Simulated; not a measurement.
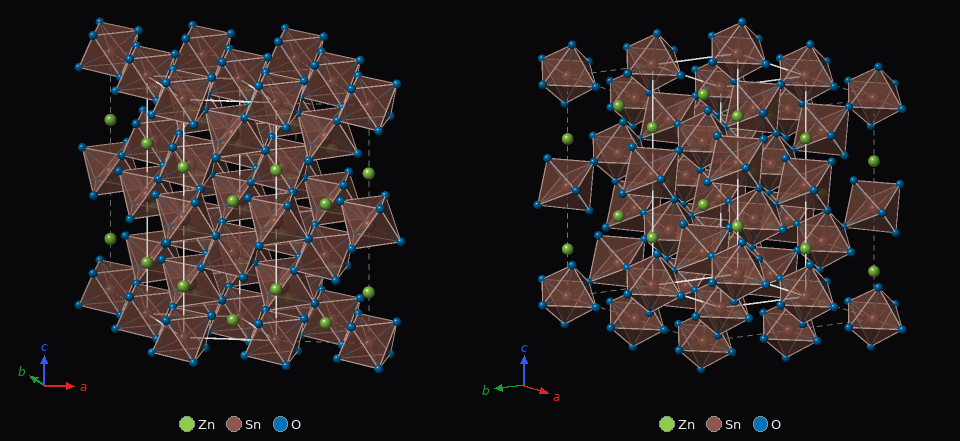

Polyhedra are drawn about Sn (bonds: O–Sn below 2.4 Å); other atoms are plain spheres. Two views of the same piece.

The compound is ZnSnO3 (space group R3c, No. 161), taken as coordinates from a relaxation with DFT LDA, scalar-relativistic, plane waves, PAW.

Sharing among the drawn polyhedra:

```
site       polyhedron  corner-sharing neighbours  edge-sharing  face-sharing   bond (Å)
  Sn  SnO6 octahedron                          6             0             0  2.03–2.09
```

They form a three-dimensional framework of corner-sharing octahedra.

Cost: the LDA cell relaxation behind this (10 atoms in its input) needed 60 s of wall time on 2 threads of Arm Neoverse V1, with a peak memory of 0.46 GiB. The host was shared, and the program was a development build.
